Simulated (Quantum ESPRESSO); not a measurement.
Run report: CS₂, band-structure run (part 2 of 2)

Continued. System: CS₂ (Cmce, 6 atoms in the cell). Method: Kohn-Sham DFT of a periodic cell, PBE, SSSP 1.3 efficiency PBE, no spin polarisation (Quantum ESPRESSO 7.5); cutoff 748.31 eV, 6×6×3 k-mesh, fermi-dirac of 0.05 eV. The structure derives from a Materials Project entry.

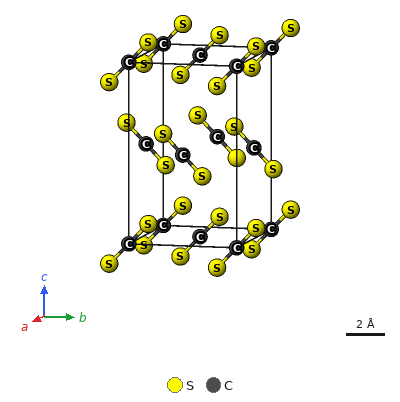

*The input geometry (ball-and-stick view of the cell 2 times as large as that of the calculation, set on its symmetry axes, seen slightly off an axis). An atom can appear more than once, as a periodic image.*

## Output, continued
```
   -16.3727 -16.3609 -14.2337 -14.2175  -7.6720  -7.6339  -5.6392  -5.6140
    -4.7824  -4.7244  -4.5124  -4.4640  -1.8850  -1.7829  -1.6713  -1.6510
     1.9536   1.9957   2.2630   2.3840   4.9677   5.3058   5.9592   5.9669

          k =-0.1935-0.4713 0.1432 (  9991 PWs)   bands (ev):

   -16.3697 -16.3639 -14.2297 -14.2216  -7.6609  -7.6416  -5.6507  -5.6291
    -4.7568  -4.7241  -4.4982  -4.4722  -1.8784  -1.7900  -1.7117  -1.6280
     1.9734   2.1249   2.1794   2.3425   4.8656   5.0531   6.0992   6.3462

          k =-0.0968-0.3535 0.0000 (  9976 PWs)   bands (ev):

   -16.3756 -16.3690 -14.2339 -14.2198  -7.6863  -7.6029  -5.6776  -5.5841
    -4.7024  -4.6908  -4.5277  -4.4785  -1.9040  -1.6920  -1.6483  -1.6006
     1.9597   1.9882   2.0653   2.4288   4.8874   5.2869   5.3558   6.1328

          k =-0.0968-0.3535 0.1432 ( 10000 PWs)   bands (ev):

   -16.3739 -16.3707 -14.2304 -14.2233  -7.6632  -7.6213  -5.6738  -5.6275
    -4.6810  -4.6713  -4.5110  -4.4890  -1.8529  -1.7339  -1.6686  -1.6148
     1.9910   2.0374   2.1151   2.3234   4.7820   4.8618   5.9417   6.2713

          k = 0.0000-0.2356 0.0000 (  9999 PWs)   bands (ev):

   -16.3991 -16.3762 -14.2415 -14.2005  -7.7357  -7.5583  -5.7359  -5.5303
    -4.5926  -4.5464  -4.4747  -4.4140  -1.8814  -1.7212  -1.7077  -1.6622
     1.9565   1.9719   2.1447   2.3793   4.5225   5.0973   5.1384   5.9484

          k = 0.0000-0.2356 0.1432 (  9999 PWs)   bands (ev):

   -16.3934 -16.3820 -14.2312 -14.2107  -7.6932  -7.6046  -5.6891  -5.5852
    -4.5774  -4.5448  -4.4601  -4.4297  -1.8287  -1.7232  -1.7193  -1.7133
     2.0188   2.0627   2.1034   2.2739   4.5091   4.7720   5.5264   6.0492

          k = 0.3871-0.0000 0.0000 (  9996 PWs)   bands (ev):

   -16.3780 -16.3508 -14.2387 -14.1979  -7.7313  -7.6170  -5.6752  -5.5271
    -4.7620  -4.6644  -4.5703  -4.5169  -2.0321  -1.8866  -1.7994  -1.5953
     1.9417   2.0028   2.4045   2.6046   4.8213   4.8913   6.2217   6.5917

          k = 0.3871-0.0000 0.1432 (  9988 PWs)   bands (ev):

   -16.3713 -16.3577 -14.2284 -14.2080  -7.7059  -7.6491  -5.6233  -5.5489
    -4.7400  -4.6914  -4.5707  -4.5449  -2.0044  -1.8888  -1.7851  -1.6383
     1.9886   2.2144   2.2424   2.4923   5.0606   5.0697   5.7970   6.0453

          k =-0.0968-0.5891 0.0000 (  9962 PWs)   bands (ev):

   -16.3662 -16.3458 -14.2366 -14.2086  -7.6991  -7.6378  -5.6312  -5.5722
    -4.8454  -4.7186  -4.6004  -4.5517  -1.9817  -1.9492  -1.7306  -1.5506
     1.9215   1.9529   2.5178   2.5294   4.8807   5.0117   6.0679   6.3375

          k =-0.0968-0.5891 0.1432 (  9990 PWs)   bands (ev):

   -16.3611 -16.3509 -14.2296 -14.2156  -7.6849  -7.6541  -5.6132  -5.5794
    -4.8152  -4.7514  -4.5975  -4.5669  -1.9456  -1.8313  -1.8140  -1.6391
     2.0261   2.1436   2.3238   2.4304   4.8761   5.1568   5.8298   6.3921

          k =-0.0000-0.4713 0.0000 (  9990 PWs)   bands (ev):

   -16.3639 -16.3559 -14.2308 -14.2229  -7.6589  -7.6486  -5.6306  -5.5993
    -4.7722  -4.6482  -4.6377  -4.6207  -1.9481  -1.8163  -1.6232  -1.5665
     1.9184   1.9199   2.2757   2.5379   4.8106   5.3141   6.0412   6.1466

          k =-0.0000-0.4713 0.1432 (  9992 PWs)   bands (ev):

   -16.3619 -16.3579 -14.2289 -14.2249  -7.6548  -7.6492  -5.6383  -5.6167
    -4.7430  -4.6811  -4.6237  -4.6045  -1.8564  -1.7779  -1.6821  -1.6664
     2.0234   2.0706   2.1997   2.3787   4.7742   5.0256   6.1833   6.5262

          k =-0.5806 0.0000 0.0000 (  9970 PWs)   bands (ev):

   -16.3623 -16.3387 -14.2373 -14.2050  -7.7102  -7.6419  -5.6278  -5.5525
    -4.9119  -4.7616  -4.5940  -4.5438  -2.0789  -1.9833  -1.7751  -1.5089
     1.9096   1.9644   2.5916   2.6413   4.8253   4.8255   6.0601   6.6270

          k =-0.5806 0.0000 0.1432 (  9966 PWs)   bands (ev):

   -16.3565 -16.3447 -14.2292 -14.2130  -7.6953  -7.6613  -5.5950  -5.5574
    -4.8769  -4.8020  -4.5971  -4.5722  -2.0066  -1.8700  -1.8553  -1.6340
     2.0780   2.1317   2.4163   2.4691   5.0152   5.0757   5.7205   6.0005

     the Fermi energy is    -0.3892 ev

!    total energy              =    -133.15191487 Ry
     estimated scf accuracy    <          1.4E-10 Ry
     smearing contrib. (-TS)   =      -0.00000000 Ry
     internal energy E=F+TS    =    -133.15191487 Ry

     The total energy is F=E-TS. E is the sum of the following terms:
     one-electron contribution =     -55.07158174 Ry
     hartree contribution      =      35.92374372 Ry
     xc contribution           =     -42.43549872 Ry
     ewald contribution        =     -59.21953183 Ry
     one-center paw contrib.   =     -12.34904631 Ry

     convergence has been achieved in  11 iterations

     Forces acting on atoms (cartesian axes, Ry/au):

     atom    1 type  1   force =    -0.00000000   -0.00602959   -0.00627139
     atom    2 type  1   force =     0.00000000    0.00602959   -0.00627139
     atom    3 type  1   force =    -0.00000000   -0.00602959    0.00627139
     atom    4 type  1   force =     0.00000000    0.00602959    0.00627139
     atom    5 type  2   force =     0.00000000    0.00000000    0.00000000
     atom    6 type  2   force =     0.00000000    0.00000000   -0.00000000

     Total force =     0.017400     Total SCF correction =     0.000023

     Computing stress (Cartesian axis) and pressure

          total   stress  (Ry/bohr**3)                   (kbar)     P=        3.68
   0.00000148   0.00000000   0.00000000            0.22        0.00        0.00
  -0.00000000   0.00003578   0.00000000           -0.00        5.26        0.00
   0.00000000   0.00000000   0.00003777            0.00        0.00        5.56

=------------------------------------------------------------------------------=
   JOB DONE.
=------------------------------------------------------------------------------=
```

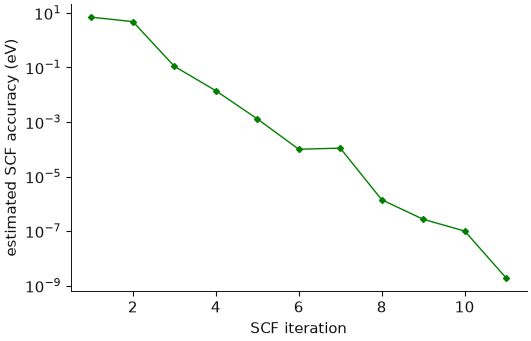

*Convergence of the self-consistent field: estimated SCF accuracy against the iteration.*

The field takes 11 iterations in all.

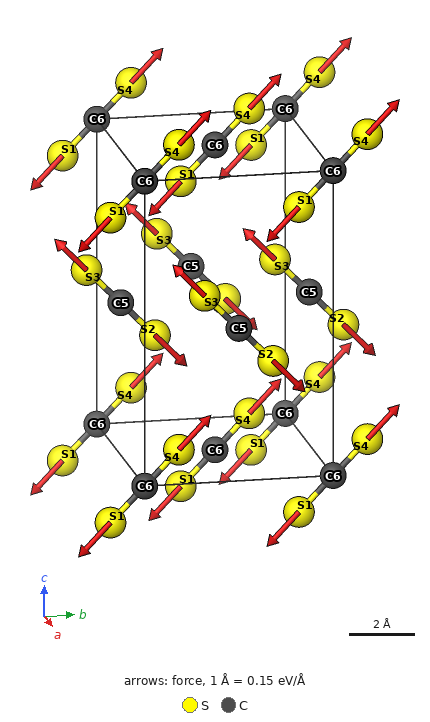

*Forces on the atoms as red arrows (ball-and-stick view of the cell 2 times as large as that of the calculation, set on its symmetry axes, seen slightly off an axis; atoms are numbered from 1 in the order of the input).*

The largest act on all 4 S atoms (0.22 eV/Å). The geometry is not a stationary point of this energy.

This output came from the following input.

## Input file
```
&CONTROL
  calculation = 'scf'
  prefix = 'pwscf'
  outdir = './tmp'
  pseudo_dir = './pseudo'
  tprnfor = .true.
  tstress = .true.
  disk_io = 'low'
/
&SYSTEM
  ibrav = 0
  celldm(1) = 8
  nat = 6
  ntyp = 2
  ecutwfc = 55
  ecutrho = 440
  nbnd = 24
  occupations = 'smearing'
  smearing = 'fd'
  degauss = 0.00367493
/
&ELECTRONS
  conv_thr = 1.2d-09
  electron_maxstep = 120
  mixing_beta = 0.5
/
ATOMIC_SPECIES
S     32.0600 s_pbe_v1.4.uspp.F.UPF
C     12.0110 C.pbe-n-kjpaw_psl.1.0.0.UPF
CELL_PARAMETERS alat
  0.8611926035559  -0.7073041738916   0.0000000000000
  0.8611926035559   0.7073041738916   0.0000000000000
  0.0000000000000   0.0000000000000   2.3270222141628
ATOMIC_POSITIONS crystal
S      0.1815210000    0.8184790000    0.8868670000
S      0.3184790000    0.6815210000    0.3868670000
S      0.6815210000    0.3184790000    0.6131330000
S      0.8184790000    0.1815210000    0.1131330000
C      0.5000000000    0.5000000000    0.5000000000
C      0.0000000000    0.0000000000    0.0000000000
K_POINTS automatic
6 6 3 0 0 0
```

## File bands.in
```
&CONTROL
  calculation = 'bands'
  prefix = 'pwscf'
  outdir = './tmp'
  pseudo_dir = './pseudo'
  disk_io = 'low'
  verbosity = 'high'
/
&SYSTEM
  ibrav = 0
  celldm(1) = 8
  nat = 6
  ntyp = 2
  ecutwfc = 55
  ecutrho = 440
  nbnd = 24
  occupations = 'smearing'
  smearing = 'fd'
  degauss = 0.00367493
/
&ELECTRONS
  conv_thr = 1d-08
  electron_maxstep = 120
  mixing_beta = 0.5
  diago_full_acc = .true.
  startingwfc = 'random'
/
ATOMIC_SPECIES
S     32.0600 s_pbe_v1.4.uspp.F.UPF
C     12.0110 C.pbe-n-kjpaw_psl.1.0.0.UPF
CELL_PARAMETERS alat
  0.8611926035559  -0.7073041738916   0.0000000000000
  0.8611926035559   0.7073041738916   0.0000000000000
  0.0000000000000   0.0000000000000   2.3270222141628
ATOMIC_POSITIONS crystal
S      0.1815210000    0.8184790000    0.8868670000
S      0.3184790000    0.6815210000    0.3868670000
S      0.6815210000    0.3184790000    0.6131330000
S      0.8184790000    0.1815210000    0.1131330000
C      0.5000000000    0.5000000000    0.5000000000
C      0.0000000000    0.0000000000    0.0000000000
K_POINTS crystal
60
 0.0000000000  0.0000000000  0.0000000000 1
 0.0598052303 -0.0598052303  0.0000000000 1
 0.1196104605 -0.1196104605  0.0000000000 1
 0.1794156908 -0.1794156908  0.0000000000 1
 0.2392209211 -0.2392209211  0.0000000000 1
 0.2990261514 -0.2990261514  0.0000000000 1
 0.3588313816 -0.3588313816  0.0000000000 1
 0.4186366119 -0.4186366119  0.0000000000 1
 0.3349092895 -0.4349092895  0.0000000000 1
 0.2511819671 -0.4511819671  0.0000000000 1
 0.1674546448 -0.4674546448  0.0000000000 1
 0.0837273224 -0.4837273224  0.0000000000 1
 0.0000000000 -0.5000000000  0.0000000000 1
 0.0000000000 -0.5000000000 -0.2500000000 1
 0.0000000000 -0.5000000000 -0.5000000000 1
 0.0837273224 -0.4837273224 -0.5000000000 1
 0.1674546448 -0.4674546448 -0.5000000000 1
 0.2511819671 -0.4511819671 -0.5000000000 1
 0.3349092895 -0.4349092895 -0.5000000000 1
 0.4186366119 -0.4186366119 -0.5000000000 1
 0.3663070354 -0.3663070354 -0.5000000000 1
 0.3139774589 -0.3139774589 -0.5000000000 1
 0.2616478824 -0.2616478824 -0.5000000000 1
 0.2093183059 -0.2093183059 -0.5000000000 1
 0.1569887295 -0.1569887295 -0.5000000000 1
 0.1046591530 -0.1046591530 -0.5000000000 1
 0.0523295765 -0.0523295765 -0.5000000000 1
 0.0000000000  0.0000000000 -0.5000000000 1
 0.0000000000  0.0000000000 -0.2500000000 1
 0.0000000000  0.0000000000  0.0000000000 1
-0.0555555556 -0.0555555556  0.0000000000 1
-0.1111111111 -0.1111111111  0.0000000000 1
-0.1666666667 -0.1666666667  0.0000000000 1
-0.2222222222 -0.2222222222  0.0000000000 1
-0.2777777778 -0.2777777778  0.0000000000 1
-0.3333333333 -0.3333333333  0.0000000000 1
-0.3888888889 -0.3888888889  0.0000000000 1
-0.4444444444 -0.4444444444  0.0000000000 1
-0.5000000000 -0.5000000000  0.0000000000 1
-0.4186366119 -0.5813633881  0.0000000000 1
-0.4186366119 -0.5813633881 -0.1666666667 1
-0.4186366119 -0.5813633881 -0.3333333333 1
-0.4186366119 -0.5813633881 -0.5000000000 1
-0.5000000000 -0.5000000000 -0.5000000000 1
-0.5000000000 -0.5000000000 -0.3750000000 1
-0.5000000000 -0.5000000000 -0.2500000000 1
-0.5000000000 -0.5000000000 -0.1250000000 1
-0.5000000000 -0.5000000000  0.0000000000 1
 0.0000000000  0.0000000000 -0.5000000000 1
-0.0454545455 -0.0454545455 -0.5000000000 1
-0.0909090909 -0.0909090909 -0.5000000000 1
-0.1363636364 -0.1363636364 -0.5000000000 1
-0.1818181818 -0.1818181818 -0.5000000000 1
-0.2272727273 -0.2272727273 -0.5000000000 1
-0.2727272727 -0.2727272727 -0.5000000000 1
-0.3181818182 -0.3181818182 -0.5000000000 1
-0.3636363636 -0.3636363636 -0.5000000000 1
-0.4090909091 -0.4090909091 -0.5000000000 1
-0.4545454545 -0.4545454545 -0.5000000000 1
-0.5000000000 -0.5000000000 -0.5000000000 1
```

Launched with:
```bash
OMP_NUM_THREADS=1 mpirun -n 2 pw.x -nk 2 -in pw.in > pw.out
OMP_NUM_THREADS=1 mpirun -n 2 pw.x -nk 2 -in bands.in > bands.out
```

## Summary

| quantity | value |
| --- | --- |
| outcome | converged |
| space group (tolerance 0.01 Å) | Cmce (64) |
| electrons treated | 32 |
| free energy | −1811.6241 eV |
| Fermi energy | −0.389 eV |
| gap on the k-point mesh | 3.42 eV |
| gap on the band path | 3.42 eV |
| pressure | 0.37 GPa |
| largest force (length of the vector) | 0.224 eV/Å |
| hardware | 2 threads of Intel Xeon @ 2.50GHz (Skylake/Cascade Lake), 128 GiB of memory available, shared host |
| wall time | 5.9 min (CPU time 12 min) |
| peak memory | 1.1 GiB |
